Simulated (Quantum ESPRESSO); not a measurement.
**A series of single points on TaS₂**

System: TaS₂ (P-3m1, 3 atoms in the cell).
Method: Kohn-Sham DFT of a periodic cell, PBE, spin-orbit coupling, PseudoDojo 0.4 FR PBE standard, no spin polarisation (Quantum ESPRESSO 7.5).

The 7 runs differ only in the geometry, by an even scaling of the cell at fixed fractional positions. The structure derives from an entry of the Crystallography Open Database.

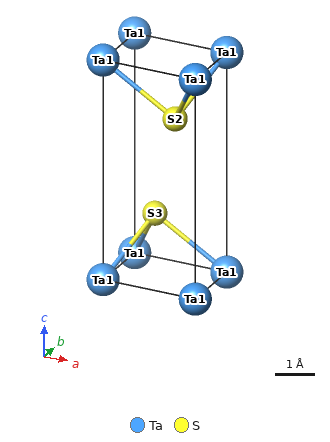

Figure 1. The structure of run 4 (ball-and-stick view of the cell of the calculation, seen slightly off an axis; atoms are numbered from 1 in the order of the input).

**Input of run 4**
```
&CONTROL
  calculation = 'scf'
  prefix = 'pwscf'
  outdir = './tmp'
  pseudo_dir = './pseudo'
  tprnfor = .true.
  tstress = .true.
  disk_io = 'nowf'
/
&SYSTEM
  ibrav = 0
  nat = 3
  ntyp = 2
  ecutwfc = 58
  nbnd = 38
  occupations = 'smearing'
  smearing = 'fd'
  degauss = 0.00367493
  noncolin = .true.
  lspinorb = .true.
/
&ELECTRONS
  conv_thr = 6d-10
  electron_maxstep = 120
  mixing_beta = 0.5
/
ATOMIC_SPECIES
Ta   180.9479 Ta.upf
S     32.0600 S.upf
CELL_PARAMETERS angstrom
   3.3500000000    0.0000000000    0.0000000000
  -1.6750000000    2.9011851027    0.0000000000
   0.0000000000    0.0000000000    5.8600000000
ATOMIC_POSITIONS crystal
Ta     0.0000000000    0.0000000000    0.0000000000
S      0.6666666667    0.3333333333    0.7500000000
S      0.3333333333    0.6666666667    0.2500000000
K_POINTS automatic
8 8 4 0 0 0
```

Command:
```bash
OMP_NUM_THREADS=1 pw.x -in pw.in > pw.out
```

Run 5 differs from it as follows:
```diff
-   3.3500000000    0.0000000000    0.0000000000
-  -1.6750000000    2.9011851027    0.0000000000
-   0.0000000000    0.0000000000    5.8600000000
+   3.3721860770    0.0000000000    0.0000000000
+  -1.6860930385    2.9203988090    0.0000000000
+   0.0000000000    0.0000000000    5.8988090780
```

**Results, with one run withheld**

```tsv
run	volume per atom (Å³)	free energy per atom, from the lowest run given (meV)	pressure (GPa)
1	17.845	135.45	20.05
2	18.225	92.77	16.02
3	18.605	59.18	12.37
4	18.984	33.84	9.05
5	19.364	?	?
6	19.744	4.92	3.32
7	20.123	0.00	0.85
```

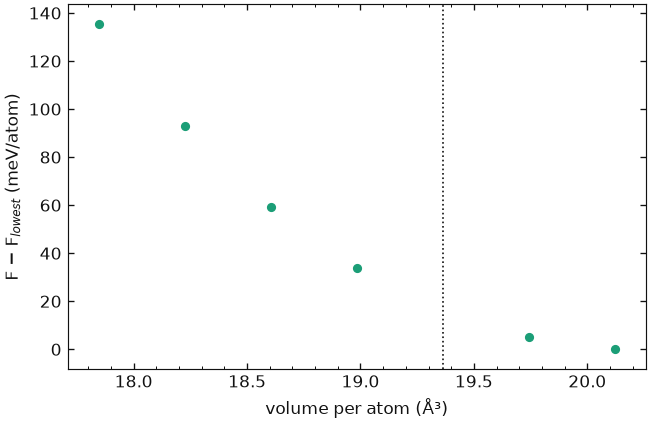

Figure 2. Free energy per atom of the runs given; the dotted line marks run 5.

What should run 5 give?

A cubic polynomial in V^(−2/3) (the Birch–Murnaghan form), fitted to the 6 runs given, misses them by at most 0.03 meV per atom. With x = V^(−2/3) − 0.14097 Å⁻², it reads F = 39.211 + 12335 x + 9.6207e+05 x² + 1.1027e+05 x³ (meV per atom). At run 5 it gives 15.98 meV per atom, and the run itself gives 15.99. The slope of the fit gives a pressure −dF/dV of 6.06 GPa there, and the run prints 6.05 GPa. The fit has no minimum inside this range.

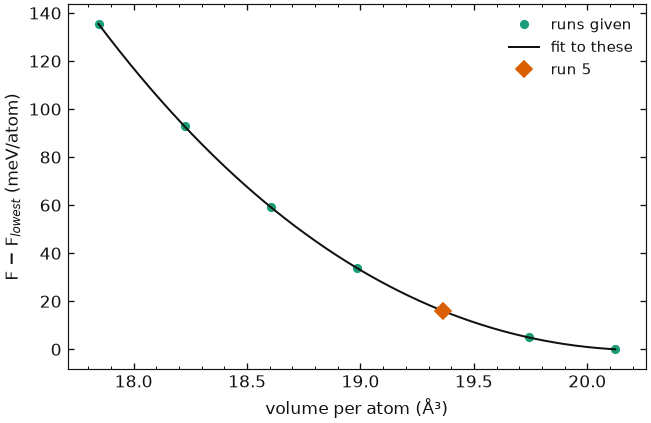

Figure 3. The fit and the withheld run.

**Some lines of the output (run 5)**
```
[...]
     number of k points=    35  Fermi-Dirac smearing, width (Ry)=  0.0037
     total energy              =    -174.80159947 Ry
     total energy              =    -174.81425083 Ry
     total energy              =    -174.83107854 Ry
     total energy              =    -174.83391369 Ry
     total energy              =    -174.83398551 Ry
     total energy              =    -174.83401003 Ry
     total energy              =    -174.83401093 Ry
     total energy              =    -174.83401097 Ry
     the Fermi energy is    10.3851 ev
!    total energy              =    -174.83401097 Ry
     The total energy is F=E-TS. E is the sum of the following terms:
     Computing stress (Cartesian axis) and pressure
          total   stress  (Ry/bohr**3)                   (kbar)     P=       60.48
```

Notes: The cell holds an odd number of electrons but the run has no spin polarisation.

Run times: 7 timed runs behind this (PBE single point with spin-orbit coupling; inputs of 3 atoms) needed 1.9 to 2.2 min of wall time each (median 2.1 min), on one thread of Arm Neoverse V2. The hosts were shared, so the times are rough.
